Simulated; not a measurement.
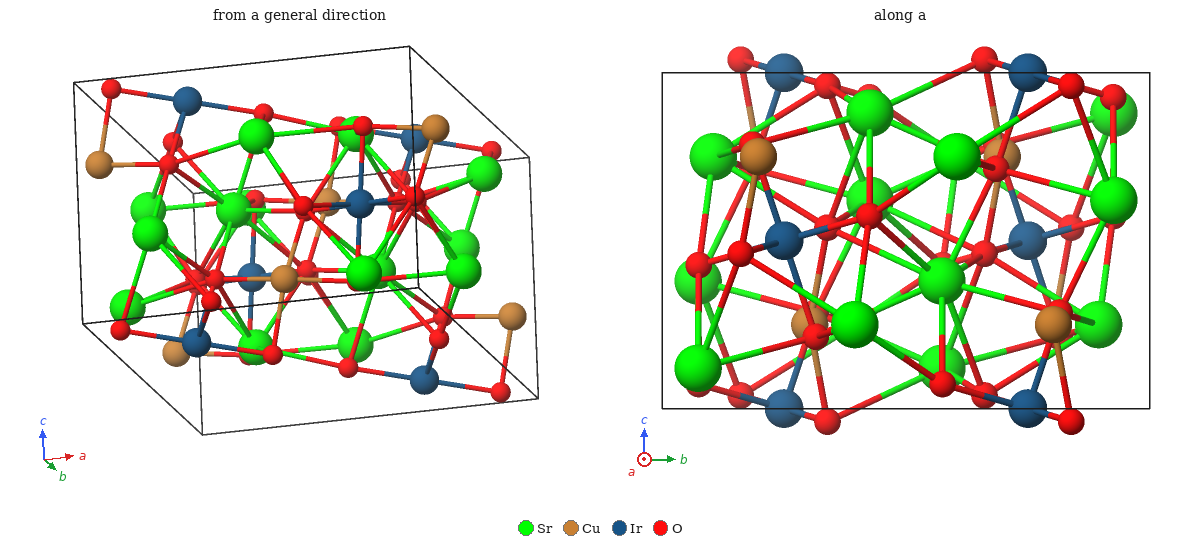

We look at a ball-and-stick model of the crystal from a general direction and along the a axis. The wireframe shows the conventional unit cell.

Cell parameters: a = 9.300 Å, b = 9.717 Å, c = 6.697 Å, α = 90.00°, β = 92.15°, γ = 90.00°.

Pairs joined by sticks: Cu–O up to 2.54 Å, Ir–O up to 2.55 Å, O–Sr up to 3.12 Å (cut-off distances).

The composition is Sr$_{3}$CuIrO$_{6}$.

**What kind of lattice is this?**

Base-centred monoclinic.

**How many neighbours does Sr have, and of what kind?**

Each Sr has eight O at about 2.5 to 2.8 Å. Some metal-metal contacts may not be counted.

**In how many dimensions do the bonds extend?**

With all bonds counted the structure is a three-dimensional framework. Leaving out the bonds to Sr, what remains is CuIrO6 chains along [101].

Origin of the cell: a structure as deposited in the Crystallography Open Database. Earlier steps of the study may have refined or changed the cell and positions. It was run through an electronic-structure code as a DFT input.

Timing: the PBE single point behind this (22 atoms in its input) took 3.3 min of wall time on 4 threads of Intel Xeon 6975P-C (Granite Rapids), with a peak memory of 3.5 GiB. The host was shared, and the program was a development build.
